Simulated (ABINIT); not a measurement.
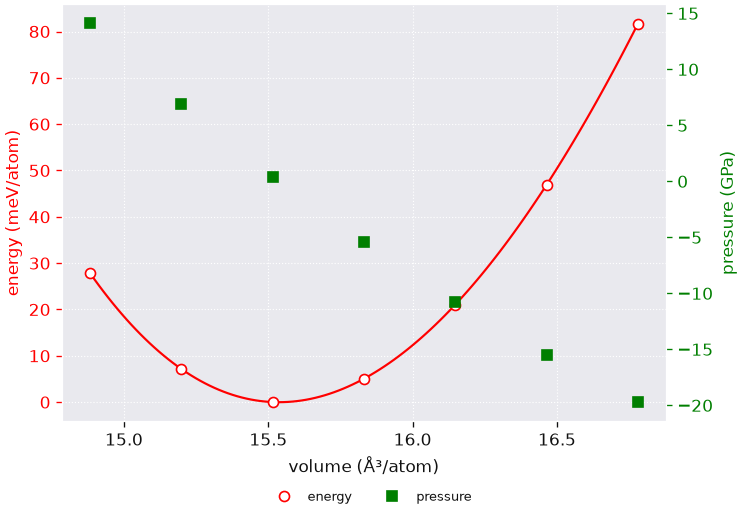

The picture above shows the energy and pressure against volume for MoW, space group Cmmm (No. 65).

Structure:
```
CELL_PARAMETERS angstrom
1.57928 -2.23430 0.00000
1.57928 2.23430 0.00000
0.00000 0.00000 4.48659
ATOMIC_POSITIONS crystal
W 0.50000 0.50000 0.50000
Mo 0.00000 0.00000 0.00000
```

Calculation (ABINIT 10.8.3): plane-wave DFT, no spin polarisation; energies at scaled volumes of the given cell, shape and fractions fixed, counted from the fit's minimum, third-order Birch-Murnaghan fit. Level: PBEsol.

- k mesh: 10×10×6
- occupations: Fermi–Dirac
- smearing width: 0.05 eV
- potentials: PseudoDojo NC SR PBEsol v0.4.1 standard
- wave cutoff: 1088 eV

> Give the fitted equation-of-state parameters.

A third-order Birch–Murnaghan fit gives V0 = 15.54 Å³/atom, B0 = 300 GPa and B′ = 4.2.

> Read off the course of the pressure.

It falls from 14.10 GPa at volume 14.88 Å³/atom to −19.72 GPa at 16.78 Å³/atom, and changes sign near 15.54 Å³/atom.

Limits of the calculation: pressures at fixed basis lie under the slope of the energies; the atomic fractions, and in a volume scan the shape, are frozen while scaling, which makes layered, chain and framework solids too stiff.

The computed values:

```
volume (Å³/atom)  energy (meV/atom)  pressure (GPa)
           14.88              27.97           14.10
           15.20               7.23            6.90
           15.51               0.03            0.40
           15.83               5.04           -5.46
           16.15              21.04          -10.73
           16.46              46.93          -15.47
           16.78              81.70          -19.72
```

Time and hardware: the PBEsol equation of state behind this (2 atoms in its input) took 23 min of wall time on one thread of Arm Neoverse V1. Command: `abinit run.abi > log 2>&1`. The host was shared with other jobs.
